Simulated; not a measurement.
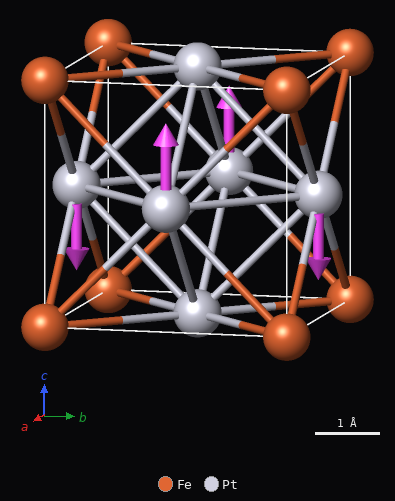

The lowest optical mode of a crystal of FePt$_{3}$, space group Pm-3m (No. 221), at the zone centre. The pink arrows give the relative displacements of the atoms. Style: ball-and-stick. Shown: the cell of the calculation, slightly off an axis.

All numbers below come from DFT PBE, scalar-relativistic, plane waves, PAW. Settings: plane-wave cutoff 420 eV; k-point mesh 12 × 12 × 12; occupations gaussian; smearing width 0.2 eV; collinear spin.

The frequencies depend somewhat on the k-mesh and the smearing.

**Is the structure stable against all modes at this point?**

Yes: this softest mode has a real frequency, and so have all others here. That speaks for this wave vector alone: the rest of the zone wasn't checked in this run. This is the T₂u mode (triply degenerate; one member of the set is drawn) at 103 cm⁻¹, the lowest optical level, silent by symmetry (neither infrared- nor Raman-active). The Fe atoms stay at rest; all motion is along c; atoms of one kind move against one another, with no net shift of their sublattice.

Time and hardware: the PBE phonon run behind this took 12 min of wall time on 2 threads of Arm Neoverse N1, with a peak memory of 4.1 GiB. Command: `dft run input.yaml --threads 2 --pin off --max-ram 7168MiB --backend cpu --events-out ev --progress --plain --runs-dir out`. The host was shared, so the time is rough. The program was a development build.
